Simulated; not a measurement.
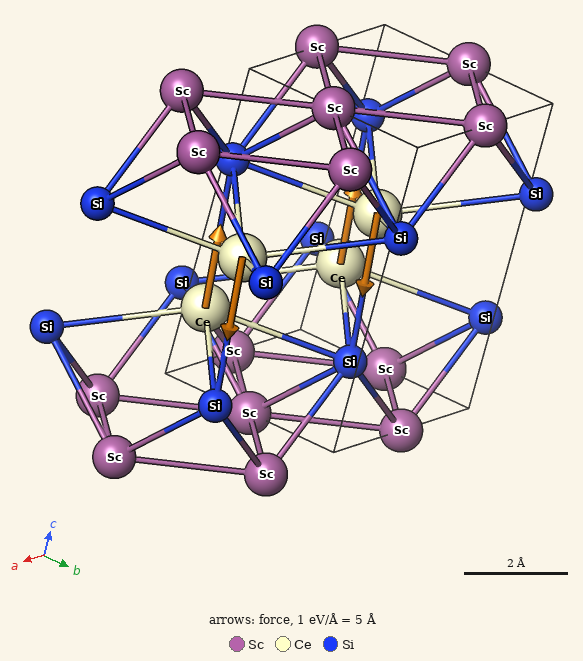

Starting geometry of solid CeScSi (set up in I4/mmm) with the computed forces as orange arrows. A ball-and-stick model of the cell of the calculation, repeated 2 × 1 × 1 with one cell outlined, seen from a free direction.

The start goes back to a measured structure.

Level of theory: DFT, PAW plane waves, PBE. (plane-wave cutoff 420 eV; k-point mesh 6 × 6 × 6; occupations fermi dirac; smearing width 0.1 eV; no spin polarisation; cell and atoms relaxed; at most 80 steps)

**Is this structure relaxed? If not, where do the atoms go?**

It isn't relaxed: the largest force vector, on Ce atoms, is 0.36 eV/Å. The atoms end up moving mostly along the starting forces (cosine between the two patterns 0.99). After 3 accepted moves (4 points after the start) the energy has fallen by 4.3 meV per atom. The largest force component goes from 0.36 to 0.0018 eV/Å. The pressure goes from −0.04 to 0.00 GPa. At 1 point the geometry stayed and the basis and grid were re-selected for the new cell (energy shift of less than 0.05 meV per atom at most each time). The largest moves relative to the cell, 0.070 Å, are those of Ce atoms. Largest moves by element: Ce 0.070 Å, Si 0.013 Å. Sc stays in place. The drawn cell changes as follows: a = b 4.268 → 4.247 Å (−0.5 %), c 8.401 → 8.421 Å (+0.2 %), α 75.3° → 75.4°, β 75.3° → 75.4°; the volume changes by −0.6 %. Some distances before and after: Ce–Sc 3.464 → 3.520 Å, Ce–Si 3.167 → 3.122 Å, Sc–Sc 3.018 → 3.003 Å, Sc–Si 2.887 → 2.875 Å. Among the angles between lasting bonds that change: Si–Ce–Si 150.9° → 147.7°. The space group stays I4/mmm (No. 139). The run took 57 s on 2 threads of Intel(R) Xeon(R) Platinum 8375C CPU @ 2.90GHz (Ice Lake), on a shared host, peak memory 0.6 GiB.

Limits of the set-up: 4f states are treated without a Hubbard U.
